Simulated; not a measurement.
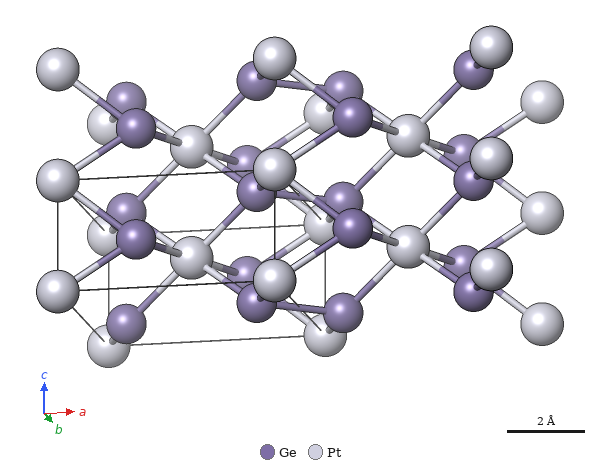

The starting point is a crystal of Ge$_{2}$Pt (set up in Pnnm). Style: ball-and-stick. Shown: the cell of the calculation, repeated 2 × 1 × 2 with one cell outlined, from a free direction.

Computed with DFT PBE, scalar-relativistic, plane waves, PAW. (plane-wave cutoff 420 eV; k-point mesh 6 × 6 × 12; occupations gaussian; smearing width 0.1 eV; no spin polarisation)

Change: The crystal is put under a hydrostatic pressure of 25 GPa. Cell and atoms are relaxed at that pressure.

Q: Predict the response.

A: Cell: a 5.825 → 5.650 Å (−3.0 %), b 6.273 → 6.048 Å (−3.6 %), c 2.998 → 2.750 Å (−8.3 %). Volume −14.2 %. The largest moves relative to the cell, 0.053 Å, are those of Ge atoms. Pt stays in place. Some distances before and after: Ge–Ge 2.998 → 2.750 Å, Ge–Ge 2.541 → 2.385 Å, Ge–Pt 2.535 → 2.421 Å, Ge–Pt 2.569 → 2.488 Å. The space group stays Pnnm (No. 58). The energy rises by 169 meV per atom. Pressure: 0.0 GPa before, 25.0 GPa after. Both are metals.

Drawn alike, the variant:

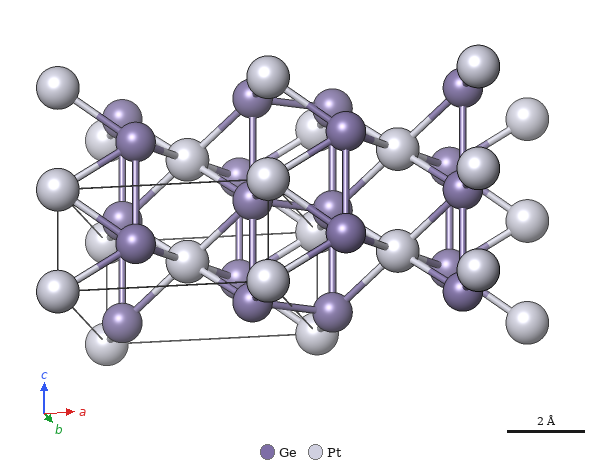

Run times: of two of the runs behind this (inputs of 6 atoms), the shorter needed 78 s of wall time and the longer 96 s, on one thread of AMD EPYC 9R45 (Zen 5) or Intel Xeon 6975P-C (Granite Rapids). Of these: PBE cell relaxation, 78 s. The hosts were shared, and the program was a development build.
